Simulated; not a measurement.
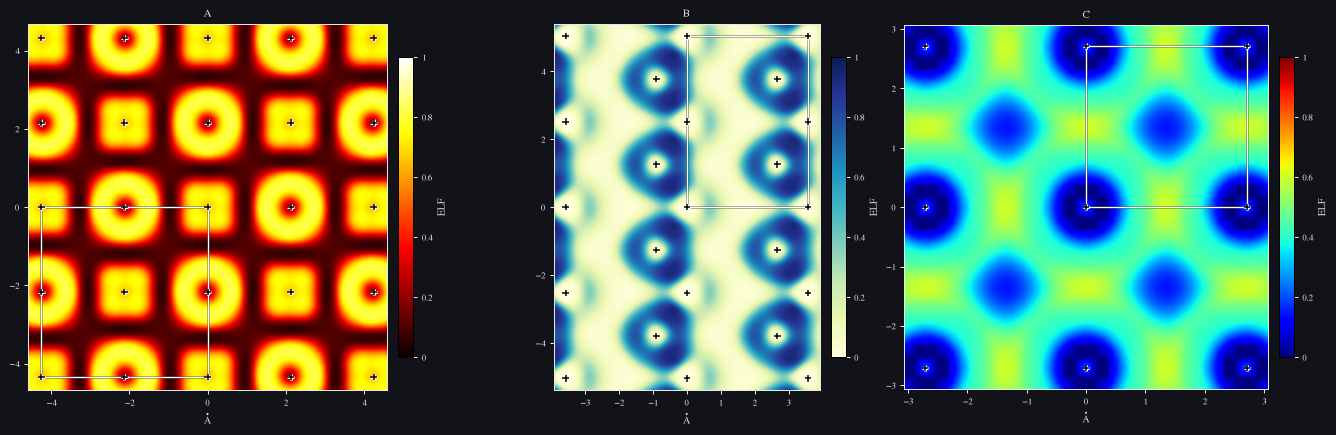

The ELF of 3 systems, each on a plane through atoms (crosses mark nuclei in the plane).

These are results of DFT, PBE, PAW with the program's default frozen-core files, scalar-relativistic, not measurements.

System 1: BN, the (110) plane of the conventional cell. Space group F-43m; computed pressure about 20 GPa in this cell.

```yaml
crystal:
  lattice:
    - [3.56614, 0.00000, 0.00000]
    - [0.00000, 0.00000, -3.56614]
    - [0.00000, 3.56614, 0.00000]
  atoms:
    - { symbol: B, position: [0.50000, 0.50000, 0.00000] }
    - { symbol: B, position: [0.00000, 0.50000, 0.50000] }
    - { symbol: B, position: [0.00000, 0.00000, 0.00000] }
    - { symbol: B, position: [0.50000, 0.00000, 0.50000] }
    - { symbol: N, position: [0.75000, 0.75000, 0.25000] }
    - { symbol: N, position: [0.25000, 0.75000, 0.75000] }
    - { symbol: N, position: [0.25000, 0.25000, 0.25000] }
    - { symbol: N, position: [0.75000, 0.25000, 0.75000] }
```

System 2: Ge, the (100) plane of the conventional cell. Space group Pm-3m.

System 3: VO, the (110) plane of the conventional cell. Space group I4/mmm; computed pressure about −4 GPa in this cell; spin-polarised.

> Match each panel to its system.

Panel A is system 3, VO: the plane holds V and O. V–O (2.12 Å): the ELF peaks at about 0.80 in the valence shell of O, 0.6 Å from its nucleus, and is about 0.10 at the midpoint; no localised pair shows between them. Panel B is system 1, BN: the plane holds B and N. B–N (1.54 Å): the ELF peaks at about 0.95 between the atoms, as expected for a polar covalent bond. Panel C is system 2, Ge: the plane holds Ge. Ge–Ge (2.71 Å): the ELF peaks at about 0.60 between the atoms.

Run times: 3 timed runs behind this took 1.5 to 7.1 s of wall time each, on one thread of Intel Xeon Platinum 8259CL (Skylake/Cascade Lake), where recorded. Launch command of the longest: `dft run input.yaml --threads 1 --pin off --max-ram 3072MiB --backend cpu --events-out ev --progress --plain --runs-dir out`. Some hosts were shared, so the times are rough. The program was a development build.
